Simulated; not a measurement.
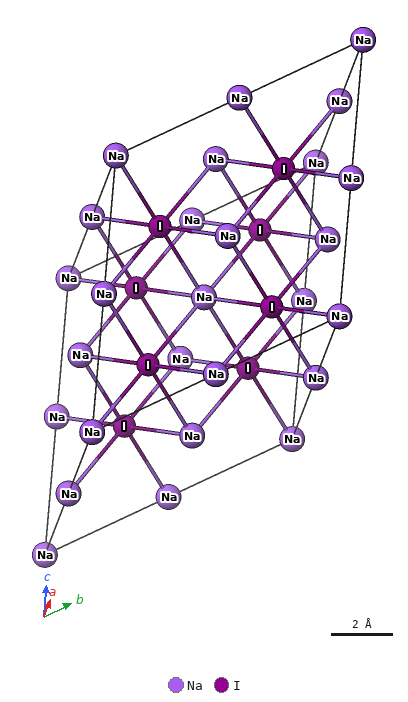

The starting structure (ball-and-stick view of the cell of the calculation, seen at an oblique angle). An atom can appear more than once, as a periodic image.

NaI: molecular dynamics (part 1 of 2)

NaI (Fm-3m, 16 atoms in the cell), computed with DFT, r2SCAN, plane waves, PAW, no spin polarisation.

The structure derives from an entry of the Crystallography Open Database. The geometry comes from this level: r2SCAN. It belongs to a series of runs on one base structure; here: NVT, Langevin thermostat at 200 K.

### Log
```
Warning: md: disabling space-group detection — thermal motion breaks the input geometry's symmetry, so no spatial operation reduces the k-mesh or symmetrises the density; time reversal is kept, so that k and −k are solved as one point where they differ and the mesh holds both, and exact exchange and, on two spinor components, a DFT+U term hold to it where the run has them: on two components no moment then forms, and a state that bears one, which a typed moment (crystal.atoms[].spin; refused beside efield: under a hybrid functional) reaches, can lie lower, under hf by electronvolts; crystal.symmetry.detect: false (a key that needs symmetry detection or time reversal refuses this as the deck is read) with time_reversal: false beside it drops time reversal too
Engine: dft, aarch64-unknown-linux-gnu
Pseudopotentials: kind: paw
Pseudopotential: Na, paw, valence charge 9, recommended cutoff 500 eV (meta_gga), Na.paw
Pseudopotential: I, paw, valence charge 17, recommended cutoff 500 eV (meta_gga), I.paw
Functional definition: r2SCAN
  parameter k0 = 0.174
  parameter k1 = 0.065
  parameter a1 = 4.9479
  exchange = r2scan_x(k0 = k0, k1 = k1, a1 = a1)
  correlation = r2scan_c
Crystal: 16 atoms, lattice volume = 538.986 Å³
Basis set: ecut = 500 eV, 13635 PW (Γ), exchange–correlation on 288×288×288 points (64 copies of the dense FFT grid, shifted against one another)
Bands: 125, of which v1, the nominal top of the filled ones, is band 104 counted from 1 (103 counted from 0)
Symmetry: 1 space group operations
k-points: 8
Non-local potential: Na, projectors of the file, l = 0: 3, l = 1: 2, l = 2: 1
Non-local potential: I, projectors of the file, l = 0: 2, l = 1: 2, l = 2: 2, l = 3: 2
PAW form: soft (Blöchl's): semilocal exchange-correlation on the pseudo side does not see the compensation charge
PAW frozen core: Na, regenerated for the run's functional (the file was generated under x = pbe(κ = 0.804, μ = 0.2195149727645171), c = pbe(β = 0.06672455060314922))
PAW frozen core: I, regenerated for the run's functional (the file was generated under x = pbe(κ = 0.804, μ = 0.2195149727645171), c = pbe(β = 0.06672455060314922))
PAW one-centre angular grid: Na, 302 points (default); XC on 339 of its mesh's 2595 points in the sphere
PAW one-centre angular grid: I, 590 points (default); XC on 160 Gauss nodes
Initial density: superposition of atomic densities (neutral atoms: chi_scale 0, normalization atom), corrected by the library's trained network
Initial wavefunctions: pseudopotential atomic-orbital guess
Functional: x = r2scan, c = r2scan; τ floored in thin density (d = 2e-4 eV/Å³)
SCF iter   1: F=—  HF=-72156.774767 eV  |F-HF|=—  |Δ(HF+E_count)|=         —  Δρ=5.14e-3  dr2=7.02e-2  dr2_τ=4.54e-3  ethr=1.77e-3  ⟨swp⟩=6.0  Hψ=3681  notcnv=0  defer=3
preconditioner: auto → Resta (q_TF=auto, 2.328 Å⁻¹)  ε∞=2.4  [insulator: Δε(μ)=4.426 eV  Ē_g=10.707 eV  σ=0.020 eV  W_gap=1.00  n_scr=112 (ndim 8)  ℏωp=12.8 eV  f_vac=0.070  D(μ)=0.00/eV (n_scr^D=0)  ε∞_Penn≈2.4]
SCF iter   2: F=—  HF=-72156.800807 eV  |F-HF|=—  |Δ(HF+E_count)|=   2.60e-2  Δρ=1.56e-3  dr2=7.84e-3  dr2_τ=1.83e-3  ethr=3.38e-5  ⟨swp⟩=2.9  Hψ=2060  notcnv=0  defer=120
SCF iter   3: F=—  HF=-72156.802822 eV  |F-HF|=—  |Δ(HF+E_count)|=   2.01e-3  Δρ=4.48e-4  dr2=8.60e-4  dr2_τ=8.11e-5  ethr=3.77e-6  ⟨swp⟩=2.0  Hψ=1760  notcnv=0  defer=80
automatic band count: iteration 3 solves 120 bands in place of 125: the levels show a gap, and the empty bands left out lie too high to hold charge; the band table lists the bands solved (type scf.n_extra_bands for more)
SCF iter   4: F=—  HF=-72156.803535 eV  |F-HF|=—  |Δ(HF+E_count)|=   7.13e-4  Δρ=7.42e-5  dr2=2.49e-5  dr2_τ=1.18e-6  ethr=4.13e-7  ⟨swp⟩=2.0  Hψ=1328  notcnv=0  defer=80
SCF iter   5: F=—  HF=-72156.803538 eV  |F-HF|=—  |Δ(HF+E_count)|=   3.02e-6  Δρ=2.86e-5  dr2=2.99e-6  dr2_τ=2.10e-7  ethr=1.20e-8  ⟨swp⟩=2.8  Hψ=1664  notcnv=0  defer=80
SCF iter   6: F=—  HF=-72156.803426 eV  |F-HF|=—  |Δ(HF+E_count)|=   1.11e-4  Δρ=3.37e-6  dr2=7.87e-8  dr2_τ=5.71e-9  ethr=1.44e-9  ⟨swp⟩=2.0  Hψ=1328  notcnv=0  defer=80
SCF iter   7: F=-72156.803426 eV  HF=-72156.803426 eV  |F-HF|=7.65e-9  |Δ(HF+E_count)|=   7.84e-8  Δρ=1.39e-6  dr2=8.55e-9  dr2_τ=3.75e-10  ethr=7.69e-12  ⟨swp⟩=4.0  Hψ=3104  notcnv=0
SCF 1 converged in 7 iterations: F = -72156.803426 eV  dr2 = 8.55e-9
  greatest PAW one-centre occupation: 1.000 electrons in one spin orbital (limit 2), on the Na atom at site 2 (counted from 0), in its partial waves of l = 0
md step     0: t =     0.00 fs  T =   187.5 K  F+E_penalty+E_count = -72156.80342643 eV  E_kin = 0.387780 eV  (7 SCF iters)
Initial density: handed on by an earlier stage of this run
Initial wavefunctions: those handed on with the density
iter 1 solved again at ethr=2.75e-7 eV; its pass at ethr=3.10e-3 eV (dr2=5.73e-4 eV) is discarded
SCF iter   1: F=—  HF=-72156.799213 eV  |F-HF|=—  |Δ(HF+E_count)|=         —  Δρ=4.34e-4  dr2=7.11e-4  dr2_τ=3.05e-3  ethr=2.75e-7  ⟨swp⟩=3.2  Hψ=4462  notcnv=0
automatic band count: iteration 1 solves 120 bands in place of 125: the levels show a gap, and the empty bands left out lie too high to hold charge; the band table lists the bands solved (type scf.n_extra_bands for more)
preconditioner: auto → Resta (q_TF=auto, 2.328 Å⁻¹)  ε∞=2.5  [insulator: Δε(μ)=4.447 eV  Ē_g=10.327 eV  σ=0.020 eV  W_gap=1.00  n_scr=112 (ndim 8)  ℏωp=12.8 eV  f_vac=0.076  D(μ)=0.00/eV (n_scr^D=0)  ε∞_Penn≈2.5]
SCF iter   2: F=—  HF=-72156.803494 eV  |F-HF|=—  |Δ(HF+E_count)|=   4.28e-3  Δρ=2.49e-4  dr2=2.12e-4  dr2_τ=1.90e-5  ethr=2.75e-7  ⟨swp⟩=2.0  Hψ=1920  notcnv=0
SCF iter   3: F=—  HF=-72156.803420 eV  |F-HF|=—  |Δ(HF+E_count)|=   7.37e-5  Δρ=3.38e-5  dr2=3.90e-6  dr2_τ=8.54e-7  ethr=1.02e-7  ⟨swp⟩=2.0  Hψ=1740  notcnv=0
SCF iter   4: F=—  HF=-72156.803278 eV  |F-HF|=—  |Δ(HF+E_count)|=   1.42e-4  Δρ=1.44e-5  dr2=6.95e-7  dr2_τ=9.40e-8  ethr=1.87e-9  ⟨swp⟩=2.0  Hψ=1784  notcnv=0
SCF iter   5: F=—  HF=-72156.803279 eV  |F-HF|=—  |Δ(HF+E_count)|=   4.99e-7  Δρ=4.17e-6  dr2=1.12e-7  dr2_τ=5.77e-9  ethr=3.34e-10  ⟨swp⟩=2.0  Hψ=1792  notcnv=0
SCF iter   6: F=-72156.803279 eV  HF=-72156.803279 eV  |F-HF|=1.46e-9  |Δ(HF+E_count)|=   1.71e-8  Δρ=7.24e-7  dr2=2.97e-9  dr2_τ=1.33e-10  ethr=7.69e-12  ⟨swp⟩=3.0  Hψ=3984  notcnv=0
SCF 2 converged in 6 iterations: F = -72156.803279 eV  dr2 = 2.97e-9
md step     1: t =     1.00 fs  T =   188.5 K  F+E_penalty+E_count = -72156.80327872 eV  E_kin = 0.389787 eV  (6 SCF iters)
[... from here on the SCF iterations and repeated set-up lines of each step are left out, up to the last step ...]
SCF 3 converged in 6 iterations: F = -72156.802837 eV  dr2 = 3.85e-9
md step     2: t =     2.00 fs  T =   200.6 K  F+E_penalty+E_count = -72156.80283736 eV  E_kin = 0.414787 eV  (6 SCF iters)
SCF 4 converged in 6 iterations: F = -72156.802099 eV  dr2 = 4.59e-9
md step     3: t =     3.00 fs  T =   207.7 K  F+E_penalty+E_count = -72156.80209943 eV  E_kin = 0.429473 eV  (6 SCF iters)
SCF 5 converged in 6 iterations: F = -72156.801087 eV  dr2 = 3.94e-9
md step     4: t =     4.00 fs  T =   193.1 K  F+E_penalty+E_count = -72156.80108698 eV  E_kin = 0.399441 eV  (6 SCF iters)
SCF 6 converged in 4 iterations: F = -72156.799811 eV  dr2 = 3.86e-9
md step     5: t =     5.00 fs  T =   184.1 K  F+E_penalty+E_count = -72156.79981104 eV  E_kin = 0.380751 eV  (4 SCF iters)
SCF 7 converged in 4 iterations: F = -72156.798270 eV  dr2 = 4.62e-9
md step     6: t =     6.00 fs  T =   179.2 K  F+E_penalty+E_count = -72156.79826954 eV  E_kin = 0.370607 eV  (4 SCF iters)
SCF 8 converged in 4 iterations: F = -72156.796481 eV  dr2 = 5.56e-9
md step     7: t =     7.00 fs  T =   184.8 K  F+E_penalty+E_count = -72156.79648091 eV  E_kin = 0.382168 eV  (4 SCF iters)
SCF 9 converged in 4 iterations: F = -72156.794412 eV  dr2 = 3.44e-9
md step     8: t =     8.00 fs  T =   200.8 K  F+E_penalty+E_count = -72156.79441208 eV  E_kin = 0.415269 eV  (4 SCF iters)
SCF 10 converged in 4 iterations: F = -72156.792002 eV  dr2 = 3.43e-9
md step     9: t =     9.00 fs  T =   204.9 K  F+E_penalty+E_count = -72156.79200201 eV  E_kin = 0.423799 eV  (4 SCF iters)
SCF 11 converged in 6 iterations: F = -72156.789290 eV  dr2 = 6.37e-9
md step    10: t =    10.00 fs  T =   199.0 K  F+E_penalty+E_count = -72156.78928951 eV  E_kin = 0.411483 eV  (6 SCF iters)
SCF 12 converged in 4 iterations: F = -72156.786267 eV  dr2 = 5.03e-9
md step    11: t =    11.00 fs  T =   217.7 K  F+E_penalty+E_count = -72156.78626677 eV  E_kin = 0.450340 eV  (4 SCF iters)
SCF 13 converged in 4 iterations: F = -72156.782908 eV  dr2 = 6.11e-9
md step    12: t =    12.00 fs  T =   211.2 K  F+E_penalty+E_count = -72156.78290785 eV  E_kin = 0.436714 eV  (4 SCF iters)
SCF 14 converged in 4 iterations: F = -72156.779238 eV  dr2 = 6.09e-9
md step    13: t =    13.00 fs  T =   216.9 K  F+E_penalty+E_count = -72156.77923776 eV  E_kin = 0.448670 eV  (4 SCF iters)
SCF 15 converged in 4 iterations: F = -72156.775406 eV  dr2 = 5.08e-9
md step    14: t =    14.00 fs  T =   198.3 K  F+E_penalty+E_count = -72156.77540571 eV  E_kin = 0.410210 eV  (4 SCF iters)
SCF 16 converged in 4 iterations: F = -72156.771500 eV  dr2 = 4.07e-9
md step    15: t =    15.00 fs  T =   188.3 K  F+E_penalty+E_count = -72156.77149956 eV  E_kin = 0.389520 eV  (4 SCF iters)
SCF 17 converged in 4 iterations: F = -72156.767395 eV  dr2 = 3.74e-9
md step    16: t =    16.00 fs  T =   188.5 K  F+E_penalty+E_count = -72156.76739497 eV  E_kin = 0.389755 eV  (4 SCF iters)
SCF 18 converged in 4 iterations: F = -72156.763100 eV  dr2 = 2.50e-9
md step    17: t =    17.00 fs  T =   183.8 K  F+E_penalty+E_count = -72156.76310037 eV  E_kin = 0.380055 eV  (4 SCF iters)
SCF 19 converged in 4 iterations: F = -72156.758621 eV  dr2 = 3.28e-9
md step    18: t =    18.00 fs  T =   174.0 K  F+E_penalty+E_count = -72156.75862118 eV  E_kin = 0.359844 eV  (4 SCF iters)
SCF 20 converged in 4 iterations: F = -72156.753892 eV  dr2 = 2.53e-9
md step    19: t =    19.00 fs  T =   169.9 K  F+E_penalty+E_count = -72156.75389174 eV  E_kin = 0.351402 eV  (4 SCF iters)
iter 1 solved again at ethr=3.81e-7 eV; its pass at ethr=3.10e-3 eV (dr2=7.93e-4 eV) is discarded
SCF iter   1: F=—  HF=-72156.744755 eV  |F-HF|=—  |Δ(HF+E_count)|=         —  Δρ=4.35e-4  dr2=7.09e-4  dr2_τ=3.07e-3  ethr=3.81e-7  ⟨swp⟩=4.4  Hψ=4649  notcnv=0  defer=5
automatic band count: iteration 1 solves 120 bands in place of 125: the levels show a gap, and the empty bands left out lie too high to hold charge; the band table lists the bands solved (type scf.n_extra_bands for more)
preconditioner: auto → Resta (q_TF=auto, 2.328 Å⁻¹)  ε∞=2.5  [insulator: Δε(μ)=4.411 eV  Ē_g=10.320 eV  σ=0.020 eV  W_gap=1.00  n_scr=112 (ndim 8)  ℏωp=12.8 eV  f_vac=0.074  D(μ)=0.00/eV (n_scr^D=0)  ε∞_Penn≈2.5]
SCF iter   2: F=—  HF=-72156.749074 eV  |F-HF|=—  |Δ(HF+E_count)|=   4.32e-3  Δρ=2.51e-4  dr2=2.12e-4  dr2_τ=1.97e-5  ethr=3.41e-7  ⟨swp⟩=2.6  Hψ=1919  notcnv=0  defer=1
SCF iter   3: F=—  HF=-72156.748990 eV  |F-HF|=—  |Δ(HF+E_count)|=   8.33e-5  Δρ=3.41e-5  dr2=3.78e-6  dr2_τ=8.97e-7  ethr=1.02e-7  ⟨swp⟩=2.0  Hψ=1725  notcnv=0
SCF iter   4: F=—  HF=-72156.748864 eV  |F-HF|=—  |Δ(HF+E_count)|=   1.26e-4  Δρ=1.47e-5  dr2=6.72e-7  dr2_τ=1.04e-7  ethr=1.82e-9  ⟨swp⟩=2.0  Hψ=1784  notcnv=0
SCF iter   5: F=—  HF=-72156.748864 eV  |F-HF|=—  |Δ(HF+E_count)|=   5.16e-7  Δρ=4.56e-6  dr2=1.26e-7  dr2_τ=7.38e-9  ethr=3.23e-10  ⟨swp⟩=2.0  Hψ=1784  notcnv=0
SCF iter   6: F=-72156.748864 eV  HF=-72156.748864 eV  |F-HF|=8.73e-10  |Δ(HF+E_count)|=   1.78e-8  Δρ=7.83e-7  dr2=3.49e-9  dr2_τ=1.04e-10  ethr=7.69e-12  ⟨swp⟩=3.0  Hψ=3929  notcnv=0
SCF 21 converged in 6 iterations: F = -72156.748864 eV  dr2 = 3.49e-9
md step    20: t =    20.00 fs  T =   183.5 K  F+E_penalty+E_count = -72156.74886443 eV  E_kin = 0.379529 eV  (6 SCF iters)
iter 1 solved again at ethr=1.68e-12 eV; its pass at ethr=3.10e-3 eV (dr2=3.48e-9 eV) is discarded
SCF iter   1: F=—  HF=-72156.748864 eV  |F-HF|=—  |Δ(HF+E_count)|=         —  Δρ=7.82e-7  dr2=3.48e-9  dr2_τ=1.04e-10  ethr=1.68e-12  ⟨swp⟩=12.8  Hψ=4500  notcnv=0  defer=3
preconditioner: auto → Resta (q_TF=auto, 2.328 Å⁻¹)  ε∞=2.4  [insulator: Δε(μ)=4.411 eV  Ē_g=10.674 eV  σ=0.020 eV  W_gap=1.00  n_scr=112 (ndim 8)  ℏωp=12.8 eV  f_vac=0.074  D(μ)=0.00/eV (n_scr^D=0)  ε∞_Penn≈2.4]
SCF iter   2: F=-72156.748864 eV  HF=-72156.748864 eV  |F-HF|=5.82e-10  |Δ(HF+E_count)|=   1.11e-9  Δρ=4.45e-7  dr2=1.03e-9  dr2_τ=7.86e-11  ethr=1.67e-12  ⟨swp⟩=4.0  Hψ=2736  notcnv=0
SCF 22 converged in 2 iterations: F = -72156.748864 eV  dr2 = 1.03e-9
```

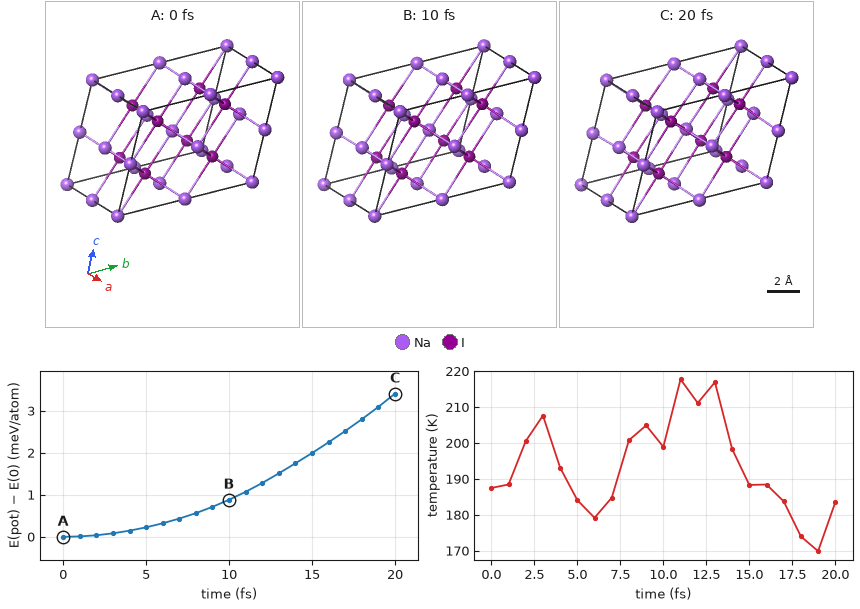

Frames of the molecular dynamics (ball-and-stick, reduced simulation cell, seen slightly off an axis) above the curves, on which the letters mark them. The trajectory kept here has 21 frames over 20 fs. The temperature starts at 188 K, ranges from 170 to 218 K and averages 194 K over the second half. The potential energy ends 3.4 meV/atom above its first value. With the common drift removed, the root-mean-square displacement is 0.07 Å, and Na15 has moved furthest (0.15 Å).

```
SCF converged after 2 iterations
Free energy (F): -72156.748864 eV
Harris-Foulkes:  -72156.748864 eV  (|F-HF|=5.82e-10)
Internal energy: -72156.748864 eV  (E = F + TS)
E sigma→0 (E₀):  -72156.748864 eV
Fermi energy:    5.009184 eV
--- Per-component energies (eV) ---
  E_band       = -5114.635049
  E_kinetic    = 2478.299710
  E_local      = -26770.320731  (includes V_loc(G=0)·N_el)
  E_nonlocal   = 207.525280
  E_hartree    = 12142.259646
  E_xc         = -1263.374459
  E_vxc        = -1562.472582  (∫ρ·V_xc dr)
  E_paw        = -40859.558592  (= ΣΔE_a)
  E_vpaw       = -3857.953715  (= ΣTr[D̂ρ^β])
  E_aug_tail   = -0.000234  (compensation charges beyond the density's cutoff)
  E_vtau       = 105.767768  (kinetic-family band-sum trace: ∫τ·v_τ [+ j·A + Jᵃ·Aᵃ] dr)
  E_ewald      = -18091.953771
  E_core_change = 0.374286  (= ΣΔE_core)
  E_smearing   = -0.000000  (= −TS)
  E_closure    = 0.000000  (closes the sum)
  Σ components = -72156.748864   (vs F -72156.748864, Δ=0.00e0)
--- Forces (eV/Å), atoms counted from 1 ---
  atom   1  Na     0.02593644     0.10948419    -0.05106569
  atom   2  I     -0.02286244    -0.05623521     0.04042251
  atom   3  Na     0.08645162     0.01254815     0.06440971
  atom   4  I      0.07452457    -0.01790720    -0.01653549
  atom   5  Na     0.07685675     0.08022303    -0.11469101
  atom   6  I     -0.05648868    -0.06317712     0.02504782
  atom   7  Na    -0.06941721    -0.07265298    -0.01453823
  atom   8  I      0.05265821     0.04060330     0.07280429
  atom   9  Na     0.00394522     0.06847287    -0.05791770
  atom  10  I      0.03553014    -0.03515542     0.03551704
  atom  11  Na    -0.10774315     0.01856426     0.04390236
  atom  12  I      0.05478331    -0.15259271     0.05490261
  atom  13  Na    -0.00703028     0.01884515    -0.06811197
  atom  14  I      0.03266773    -0.00575282    -0.07907055
  atom  15  Na    -0.16003264     0.09248621     0.14560272
  atom  16  I     -0.01945382    -0.03798547    -0.08085897
  max |Σ_I F_I| component: 3.26e-4 eV/Å
--- MD trajectory: 20 steps, t = 0.0 → 20.0 fs ---
  final state: T = 183.5 K   F+E_penalty+E_count = -72156.74886443 eV   E_kin = 0.379529 eV
```

Run time: the r2SCAN dynamics run behind this (16 atoms in its input) took 6 min of wall time on 4 threads of Arm Neoverse V2, with a peak memory of 3.1 GiB. The command was `dft run input.yaml --threads 4 --pin off --max-ram 3686MiB --backend cpu --events-out ev --progress --plain --runs-dir out`. The host was shared, and the program was a development build.
